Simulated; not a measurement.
Pd27H: geometry relaxation (part 1 of 3)

- system: Pd27H (defect cell, 28 atoms in the cell)
- method: DFT, PBE, plane waves, PAW, no spin polarisation

The structure derives from a Materials Project entry.

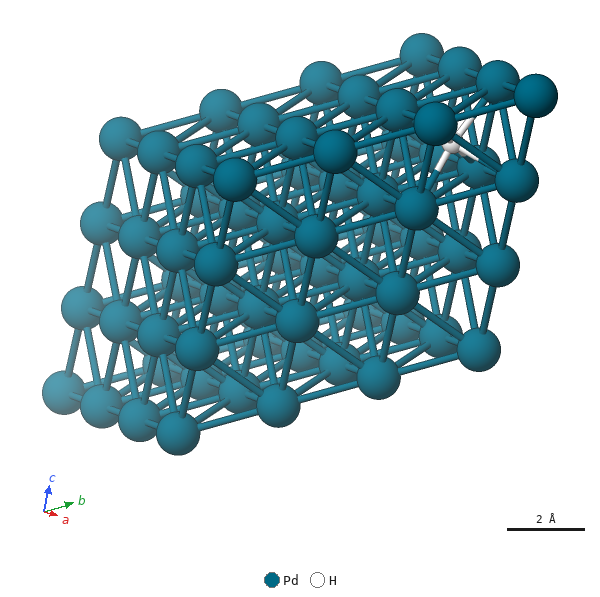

The input geometry (ball-and-stick view of the cell of the calculation, seen slightly off an axis).

## Key numbers

| quantity | value |
| --- | --- |
| outcome | converged |
| electrons treated | 487 |
| free energy | −188283.0009 eV |
| Fermi energy | 18.842 eV |
| gap on the k-point mesh | none (metallic) |
| final volume | 413.56 Å³ |
| largest force (length of the vector) at the end | 0.003 eV/Å |
| hardware | 4 threads of AMD EPYC (Zen 5), 24 GiB of memory available, shared host |
| wall time | 99 s (CPU time 6.5 min) |
| peak memory | 3.1 GiB |

Settings chosen away from the usual ones: scf.occupations.method set to cold (from gaussian).

## Input file
```yaml
crystal:
  lattice:
    - [-5.9133745851, -5.9133745851, 0.0]
    - [-5.9133745851, 0.0, -5.9133745851]
    - [0.0, -5.9133745851, -5.9133745851]
  atoms:
    - { symbol: Pd, position: [0.6666666667, 0.6666666667, 0.6666666667] }
    - { symbol: Pd, position: [0.3333333333, 0.6666666667, 0.6666666667] }
    - { symbol: Pd, position: [0.0, 0.6666666667, 0.6666666667] }
    - { symbol: Pd, position: [0.6666666667, 0.3333333333, 0.6666666667] }
    - { symbol: Pd, position: [0.3333333333, 0.3333333333, 0.6666666667] }
    - { symbol: Pd, position: [0.0, 0.3333333333, 0.6666666667] }
    - { symbol: Pd, position: [0.6666666667, 0.0, 0.6666666667] }
    - { symbol: Pd, position: [0.3333333333, 0.0, 0.6666666667] }
    - { symbol: Pd, position: [0.0, 0.0, 0.6666666667] }
    - { symbol: Pd, position: [0.6666666667, 0.6666666667, 0.3333333333] }
    - { symbol: Pd, position: [0.3333333333, 0.6666666667, 0.3333333333] }
    - { symbol: Pd, position: [0.0, 0.6666666667, 0.3333333333] }
    - { symbol: Pd, position: [0.6666666667, 0.3333333333, 0.3333333333] }
    - { symbol: Pd, position: [0.3333333333, 0.3333333333, 0.3333333333] }
    - { symbol: Pd, position: [0.0, 0.3333333333, 0.3333333333] }
    - { symbol: Pd, position: [0.6666666667, 0.0, 0.3333333333] }
    - { symbol: Pd, position: [0.3333333333, 0.0, 0.3333333333] }
    - { symbol: Pd, position: [0.0, 0.0, 0.3333333333] }
    - { symbol: Pd, position: [0.6666666667, 0.6666666667, 0.0] }
    - { symbol: Pd, position: [0.3333333333, 0.6666666667, 0.0] }
    - { symbol: Pd, position: [0.0, 0.6666666667, 0.0] }
    - { symbol: Pd, position: [0.6666666667, 0.3333333333, 0.0] }
    - { symbol: Pd, position: [0.3333333333, 0.3333333333, 0.0] }
    - { symbol: Pd, position: [0.0, 0.3333333333, 0.0] }
    - { symbol: Pd, position: [0.6666666667, 0.0, 0.0] }
    - { symbol: Pd, position: [0.3333333333, 0.0, 0.0] }
    - { symbol: Pd, position: [0.0, 0.0, 0.0] }
    - { symbol: H, position: [0.8252718236, 0.8185243054, 0.8476983486] }
basis:
  ecutwfc: 420
  xc_grid: 2
kpoints:
  mp_grid: { grid: [3, 3, 3], shift: [0.0, 0.0, 0.0] }
hamiltonian:
  xc: pbe
scf:
  occupations: { method: cold, width: 0.1 }
output:
  forces: true
  eigenvalues: true
relax:
  adjacent_minimum: "off"
  f_tol: 0.02
  max_steps: 60
```

Run as:
```bash
dft run input.yaml --threads 4 --pin off --max-ram 10240MiB --backend cpu --events-out ev --progress --plain --runs-dir out
```

## Output
```
Engine: dft, x86_64-unknown-linux-gnu
Pseudopotentials: kind: paw
Pseudopotential: Pd, paw, valence charge 18, recommended cutoff 420 eV (normal), Pd.paw
Pseudopotential: H, paw, valence charge 1, recommended cutoff 420 eV (normal), H.paw
Functional definition: PBE
  parameter kappa = 0.804
  parameter beta = 0.06672455060314922
  exchange = pbe_x(kappa = kappa, mu = beta*pi^2/3)
  correlation = pbe_c(beta = beta)
Crystal: 28 atoms, lattice volume = 413.558 Å³
Basis set: ecut = 420 eV, 7991 PW (Γ), exchange–correlation on 120×120×120 points (8 copies of the dense FFT grid, shifted against one another)
Bands: 293, of which v1, the nominal top of the filled ones, is band 244 counted from 1 (243 counted from 0)
Symmetry: 1 space group operations
Space group: P1 (ITA 1), of the structure as read, at distance tolerance 7.5e-5 Å
k-points: 14 of 27 (time reversal used)
Non-local potential: Pd, projectors of the file, l = 0: 2, l = 1: 2, l = 2: 2, l = 3: 1
Non-local potential: H, projectors of the file, l = 0: 2, l = 1: 1
PAW form: soft (Blöchl's): semilocal exchange-correlation on the pseudo side does not see the compensation charge
PAW one-centre angular grid: Pd, 590 points (default); XC on 64 Gauss nodes
PAW one-centre angular grid: H, 110 points (default); XC on 64 Gauss nodes
Initial density: superposition of atomic densities (neutral atoms: chi_scale 0, normalization atom), corrected by the library's trained network
Initial wavefunctions: pseudopotential atomic-orbital guess
Functional: x = pbe(κ = 0.804, μ = 0.2195149727645171), c = pbe(β = 0.06672455060314922)
SCF iter   1: F=—  HF=-188282.972159 eV  |F-HF|=—  |Δ(HF+E_count)|=         —  Δρ=6.85e-3  dr2=1.09e-1  ethr=1.77e-3  ⟨swp⟩=5.0  Hψ=14149  notcnv=0  defer=327
preconditioner: auto → Kerker (q_TF=auto, 2.804 Å⁻¹)  [metal: Δε(μ)=0.022 eV  Ē_g=8.375 eV  σ=0.100 eV  W_gap=0.14  n_scr=168 (ndim 8)  ℏωp=30.1 eV  f_vac=0.000  D(μ)=60.70/eV (n_scr^D=940)]
SCF iter   2: F=—  HF=-188282.972986 eV  |F-HF|=—  |Δ(HF+E_count)|=   8.27e-4  S|Δr|=    0.00e0  Δρ=3.38e-3  dr2=1.85e-2  ethr=2.23e-5  ⟨swp⟩=1.0  Hψ=4718  notcnv=0  defer=348
SCF iter   3: F=—  HF=-188282.974182 eV  |F-HF|=—  |Δ(HF+E_count)|=   1.20e-3  S|Δr|=    0.00e0  Δρ=5.56e-4  dr2=1.97e-3  ethr=3.79e-6  ⟨swp⟩=1.0  Hψ=3619  notcnv=0  defer=348
SCF iter   4: F=—  HF=-188282.975361 eV  |F-HF|=—  |Δ(HF+E_count)|=   1.18e-3  S|Δr|=    0.00e0  Δρ=1.38e-4  dr2=1.85e-4  ethr=4.04e-7  ⟨swp⟩=1.0  Hψ=3619  notcnv=0  defer=348
SCF iter   5: F=—  HF=-188282.975357 eV  |F-HF|=—  |Δ(HF+E_count)|=   4.04e-6  S|Δr|=    0.00e0  Δρ=3.72e-5  dr2=1.45e-5  ethr=3.79e-8  ⟨swp⟩=2.0  Hψ=3633  notcnv=0  defer=348
SCF iter   6: F=-188282.975355 eV  HF=-188282.975356 eV  |F-HF|=1.13e-6  |Δ(HF+E_count)|=   6.42e-7  S|Δr|=    0.00e0  Δρ=1.07e-5  dr2=1.34e-6  ethr=2.05e-9  ⟨swp⟩=7.9  Hψ=14086  notcnv=0
SCF 1 converged in 6 iterations: F = -188282.975355 eV  dr2 = 1.34e-6
  greatest PAW one-centre occupation: 0.999 electrons in one spin orbital (limit 2), on the Pd atom at site 18 (counted from 0), in its partial waves of l = 0
relax step   1: F+E_penalty+E_count = -188282.97535497 eV  Δ(F+E_penalty+E_count) = +0.000e0 eV  max|allowed force component| = 4.487e-1 eV/Å  Δτ_max = 0.0000 Å  (6 SCF iters, dr2 threshold 1.00e-5 eV, accepted)
Initial density: handed on by an earlier stage of this run
Initial wavefunctions: those handed on with the density
iter 1 solved again at ethr=4.62e-6 eV; its pass at ethr=3.10e-3 eV (dr2=2.25e-2 eV) is discarded
SCF iter   1: F=—  HF=-188282.996417 eV  |F-HF|=—  |Δ(HF+E_count)|=         —  Δρ=3.05e-3  dr2=2.25e-2  ethr=4.62e-6  ⟨swp⟩=1.6  Hψ=12210  notcnv=0  defer=483
preconditioner: auto → Kerker (q_TF=auto, 2.804 Å⁻¹)  [metal: Δε(μ)=0.023 eV  Ē_g=8.373 eV  σ=0.100 eV  W_gap=0.14  n_scr=168 (ndim 8)  ℏωp=30.1 eV  f_vac=0.000  D(μ)=62.25/eV (n_scr^D=964)]
SCF iter   2: F=—  HF=-188282.992864 eV  |F-HF|=—  |Δ(HF+E_count)|=   3.55e-3  S|Δr|=    0.00e0  Δρ=1.61e-3  dr2=7.54e-3  ethr=4.62e-6  ⟨swp⟩=2.0  Hψ=3753  notcnv=0  defer=483
SCF iter   3: F=—  HF=-188282.991963 eV  |F-HF|=—  |Δ(HF+E_count)|=   9.01e-4  S|Δr|=    0.00e0  Δρ=2.96e-4  dr2=3.30e-4  ethr=1.55e-6  ⟨swp⟩=2.0  Hψ=6149  notcnv=0  defer=483
SCF iter   4: F=—  HF=-188282.991915 eV  |F-HF|=—  |Δ(HF+E_count)|=   4.76e-5  S|Δr|=    0.00e0  Δρ=6.88e-5  dr2=1.45e-5  ethr=6.77e-8  ⟨swp⟩=2.0  Hψ=6532  notcnv=0  defer=483
SCF iter   5: F=-188282.991916 eV  HF=-188282.991917 eV  |F-HF|=4.47e-7  |Δ(HF+E_count)|=   1.36e-6  S|Δr|=    0.00e0  Δρ=1.67e-5  dr2=1.10e-6  ethr=2.58e-9  ⟨swp⟩=9.0  Hψ=15392  notcnv=0
SCF 2 converged in 5 iterations: F = -188282.991916 eV  dr2 = 1.10e-6
relax step   2: F+E_penalty+E_count = -188282.99191632 eV  Δ(F+E_penalty+E_count) = -1.656e-2 eV  max|allowed force component| = 1.612e-1 eV/Å  Δτ_max = 0.0337 Å  (5 SCF iters, dr2 threshold 1.26e-5 eV, accepted)
SCF iter   1: F=—  HF=-188283.002940 eV  |F-HF|=—  |Δ(HF+E_count)|=         —  Δρ=2.05e-3  dr2=1.17e-2  ethr=8.43e-5  ⟨swp⟩=3.5  Hψ=9366  notcnv=0  defer=483
preconditioner: auto → Kerker (q_TF=auto, 2.804 Å⁻¹)  [metal: Δε(μ)=0.022 eV  Ē_g=8.370 eV  σ=0.100 eV  W_gap=0.14  n_scr=168 (ndim 8)  ℏωp=30.1 eV  f_vac=0.000  D(μ)=61.81/eV (n_scr^D=940)]
SCF iter   2: F=—  HF=-188283.001025 eV  |F-HF|=—  |Δ(HF+E_count)|=   1.91e-3  S|Δr|=    0.00e0  Δρ=1.17e-3  dr2=4.61e-3  ethr=2.40e-6  ⟨swp⟩=1.9  Hψ=4731  notcnv=0  defer=483
SCF iter   3: F=—  HF=-188282.999831 eV  |F-HF|=—  |Δ(HF+E_count)|=   1.19e-3  S|Δr|=    0.00e0  Δρ=1.77e-4  dr2=1.22e-4  ethr=9.47e-7  ⟨swp⟩=2.0  Hψ=5667  notcnv=0  defer=483
SCF iter   4: F=—  HF=-188283.000770 eV  |F-HF|=—  |Δ(HF+E_count)|=   9.38e-4  S|Δr|=    0.00e0  Δρ=6.26e-5  dr2=1.63e-5  ethr=2.51e-8  ⟨swp⟩=2.2  Hψ=5206  notcnv=0  defer=483
SCF iter   5: F=-188283.000767 eV  HF=-188283.000768 eV  |F-HF|=9.59e-7  |Δ(HF+E_count)|=   1.66e-6  S|Δr|=    0.00e0  Δρ=1.86e-5  dr2=1.48e-6  ethr=3.33e-10  ⟨swp⟩=7.9  Hψ=17743  notcnv=0
SCF 3 converged in 5 iterations: F = -188283.000767 eV  dr2 = 1.48e-6
relax step   3: F+E_penalty+E_count = -188283.00076721 eV  Δ(F+E_penalty+E_count) = -8.851e-3 eV  max|allowed force component| = 9.258e-3 eV/Å  Δτ_max = 0.0997 Å  (5 SCF iters, dr2 threshold 1.62e-6 eV, accepted)
iter 1 solved again at ethr=3.05e-10 eV; its pass at ethr=3.10e-3 eV (dr2=1.48e-6 eV) is discarded
SCF iter   1: F=—  HF=-188283.000759 eV  |F-HF|=—  |Δ(HF+E_count)|=         —  Δρ=1.86e-5  dr2=1.48e-6  ethr=3.05e-10  ⟨swp⟩=1.0  Hψ=9548  notcnv=0
preconditioner: auto → Kerker (q_TF=auto, 2.804 Å⁻¹)  [metal: Δε(μ)=0.022 eV  Ē_g=8.367 eV  σ=0.100 eV  W_gap=0.14  n_scr=168 (ndim 8)  ℏωp=30.1 eV  f_vac=0.000  D(μ)=61.84/eV (n_scr^D=940)]
SCF iter   2: F=—  HF=-188283.000768 eV  |F-HF|=—  |Δ(HF+E_count)|=   8.93e-6  S|Δr|=    0.00e0  Δρ=1.02e-5  dr2=5.05e-7  ethr=3.04e-10  ⟨swp⟩=2.0  Hψ=3633  notcnv=0
SCF iter   3: F=-188283.000768 eV  HF=-188283.000768 eV  |F-HF|=5.40e-8  |Δ(HF+E_count)|=   2.65e-8  S|Δr|=    0.00e0  Δρ=2.79e-6  dr2=7.17e-8  ethr=2.05e-11  ⟨swp⟩=2.1  Hψ=11720  notcnv=0
SCF 4 converged in 3 iterations: F = -188283.000768 eV  dr2 = 7.17e-8
relax step   4: F+E_penalty+E_count = -188283.00076810 eV  Δ(F+E_penalty+E_count) = -8.884e-7 eV  max|allowed force component| = 9.087e-3 eV/Å  Δτ_max = 0.0000 Å  (3 SCF iters, accepted)
SCF iter   1: F=—  HF=-188282.999956 eV  |F-HF|=—  |Δ(HF+E_count)|=         —  Δρ=2.43e-4  dr2=1.64e-4  ethr=4.51e-7  ⟨swp⟩=3.1  Hψ=8208  notcnv=0  defer=31
preconditioner: auto → Kerker (q_TF=auto, 2.804 Å⁻¹)  [metal: Δε(μ)=0.022 eV  Ē_g=8.368 eV  σ=0.100 eV  W_gap=0.14  n_scr=168 (ndim 8)  ℏωp=30.1 eV  f_vac=0.000  D(μ)=61.84/eV (n_scr^D=940)]
SCF iter   2: F=—  HF=-188282.999922 eV  |F-HF|=—  |Δ(HF+E_count)|=   3.41e-5  S|Δr|=    0.00e0  Δρ=1.41e-4  dr2=6.34e-5  ethr=3.38e-8  ⟨swp⟩=2.0  Hψ=4732  notcnv=0  defer=31
SCF iter   3: F=—  HF=-188283.000877 eV  |F-HF|=—  |Δ(HF+E_count)|=   9.55e-4  S|Δr|=    0.00e0  Δρ=2.22e-5  dr2=2.19e-6  ethr=1.30e-8  ⟨swp⟩=2.0  Hψ=5479  notcnv=0  defer=31
SCF iter   4: F=—  HF=-188283.000876 eV  |F-HF|=—  |Δ(HF+E_count)|=   2.85e-7  S|Δr|=    0.00e0  Δρ=7.61e-6  dr2=2.03e-7  ethr=4.49e-10  ⟨swp⟩=2.0  Hψ=4721  notcnv=0  defer=31
SCF iter   5: F=-188283.000876 eV  HF=-188283.000876 eV  |F-HF|=2.48e-8  |Δ(HF+E_count)|=   2.11e-8  S|Δr|=    0.00e0  Δρ=2.34e-6  dr2=3.18e-8  ethr=2.05e-11  ⟨swp⟩=7.6  Hψ=14232  notcnv=0
SCF 5 converged in 5 iterations: F = -188283.000876 eV  dr2 = 3.18e-8
relax step   5: F+E_penalty+E_count = -188283.00087640 eV  Δ(F+E_penalty+E_count) = -1.083e-4 eV  max|allowed force component| = 6.589e-3 eV/Å  Δτ_max = 0.0142 Å  (5 SCF iters, accepted)
SCF iter   1: F=—  HF=-188283.000063 eV  |F-HF|=—  |Δ(HF+E_count)|=         —  Δρ=3.29e-4  dr2=3.08e-4  ethr=6.33e-7  ⟨swp⟩=3.2  Hψ=8458  notcnv=0  defer=60
SCF iter   2: F=—  HF=-188283.000015 eV  |F-HF|=—  |Δ(HF+E_count)|=   4.86e-5  S|Δr|=    0.00e0  Δρ=1.91e-4  dr2=1.19e-4  ethr=6.33e-8  ⟨swp⟩=2.0  Hψ=4732  notcnv=0  defer=60
SCF iter   3: F=—  HF=-188282.999986 eV  |F-HF|=—  |Δ(HF+E_count)|=   2.89e-5  S|Δr|=    0.00e0  Δρ=2.99e-5  dr2=3.82e-6  ethr=2.44e-8  ⟨swp⟩=2.0  Hψ=5494  notcnv=0  defer=60
SCF iter   4: F=—  HF=-188283.000948 eV  |F-HF|=—  |Δ(HF+E_count)|=   9.62e-4  S|Δr|=    0.00e0  Δρ=1.03e-5  dr2=3.70e-7  ethr=7.85e-10  ⟨swp⟩=2.0  Hψ=4905  notcnv=0  defer=60
SCF iter   5: F=-188283.000948 eV  HF=-188283.000948 eV  |F-HF|=4.34e-8  |Δ(HF+E_count)|=   3.60e-8  S|Δr|=    0.00e0  Δρ=3.21e-6  dr2=5.66e-8  ethr=2.05e-11  ⟨swp⟩=8.7  Hψ=14025  notcnv=0
SCF 6 converged in 5 iterations: F = -188283.000948 eV  dr2 = 5.66e-8
relax step   6: F+E_penalty+E_count = -188283.00094808 eV  Δ(F+E_penalty+E_count) = -7.169e-5 eV  max|allowed force component| = 2.760e-3 eV/Å  Δτ_max = 0.0195 Å  (5 SCF iters, accepted)
```

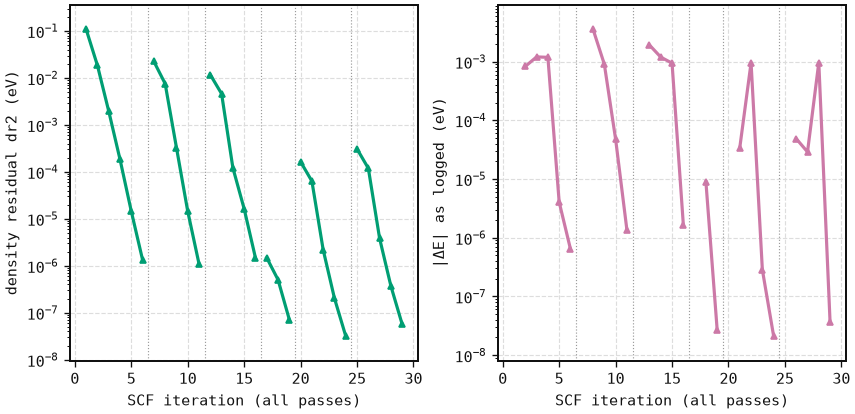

Convergence of the self-consistent field: density residual dr2 and size of the energy change against the SCF iteration. The dotted lines part the SCF passes of the relaxation: geometry steps, rejected trials and re-solves on a re-selected basis. The 6 passes take 3 to 6 iterations each, 29 in all.

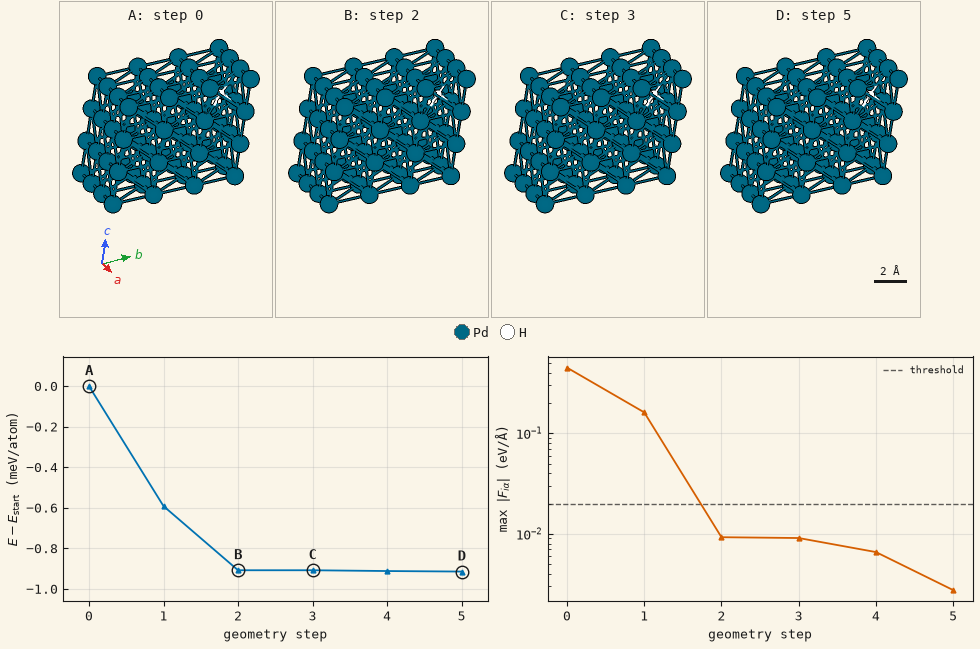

Frames of the relaxation (ball-and-stick view of the cell of the calculation, seen slightly off an axis) above the curves, on which the letters mark them (the first geometry is step 0 here and step 1 in the log).

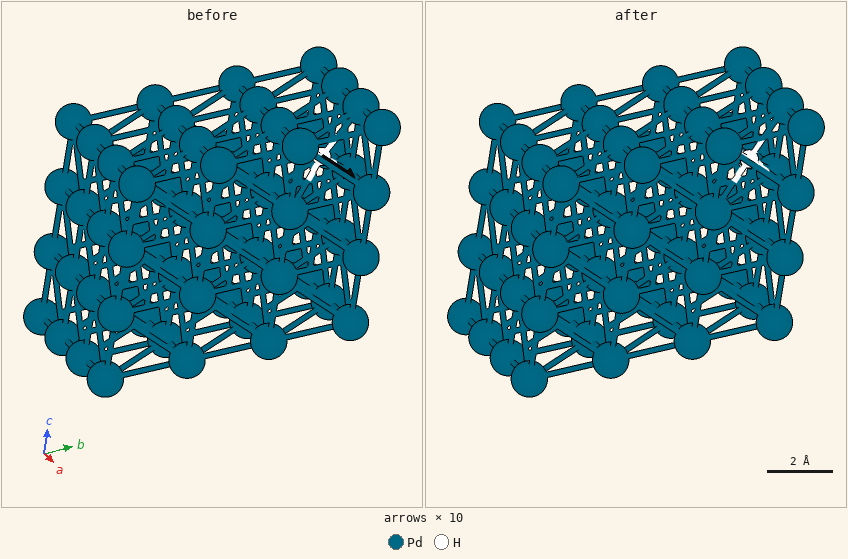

Before (left) and after (right) the relaxation, at one scale (ball-and-stick view of the cell of the calculation, seen slightly off an axis). The black arrows give the displacements, magnified 10 times. The atom that moves furthest is H28 (0.13 Å). By element the largest moves are H 0.13 Å, Pd 0.02 Å. The cell stays as it was. Among the contacts that change: Pd19–H28 1.836 → 1.987 Å, Pd9–H28 2.107 → 1.992 Å, Pd21–H28 1.939 → 1.988 Å, Pd19–Pd21 2.788 → 2.814 Å. Among the angles that change: Pd3–H28–Pd25 171.9° → 179.8°, Pd19–H28–Pd21 95.2° → 90.1°, Pd7–H28–Pd9 85.1° → 89.9°. After 5 geometry steps the energy has fallen by 0.9 meV per atom. Largest force component: 0.45 eV/Å at the start, 0.0028 eV/Å at the end. (Atoms are counted from 1 in the order of the input.)
